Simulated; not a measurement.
System: zincblende AlAs, space group F-43m (No. 216), 2 atoms in the primitive cell, in a cell relaxed beforehand; cubic a = 5.629 Å. Here all lengths are changed by ±0.5 %, and the atoms are carried along without relaxing. Computed with an electronic-structure code: LDA, all-electron LAPW, spin-orbit coupling, no magnetisation, 8×8×8 k mesh, fixed occupations.

Unstrained, the conduction levels that are followed lie 1.22 eV (X), 1.88 eV (Γ) and 1.98 eV (L) above the valence top at Γ.

### How will the band edges respond?

For each 1 % of strain: +51 meV at X, −236 meV at Γ and −113 meV at L. Over dlnV = 3 % that gives deformation potentials of +1.7 eV at X, −7.9 eV at Γ and −3.8 eV at L, against the valence top.

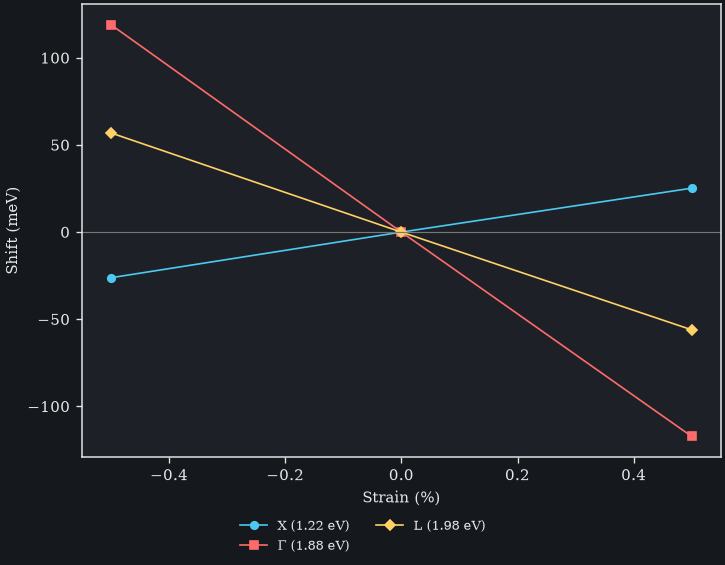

Shifts of the lowest conduction level at the points named, against the centre of the valence top at Γ (unstrained energies in the legend).

LDA, GGA and most meta-GGA functionals understate gaps.

Run times: 3 timed runs behind this (inputs of 2 atoms) needed 66 to 67 s of wall time each, on one thread of Arm Neoverse V1. The hosts were shared, and the program was a development build.
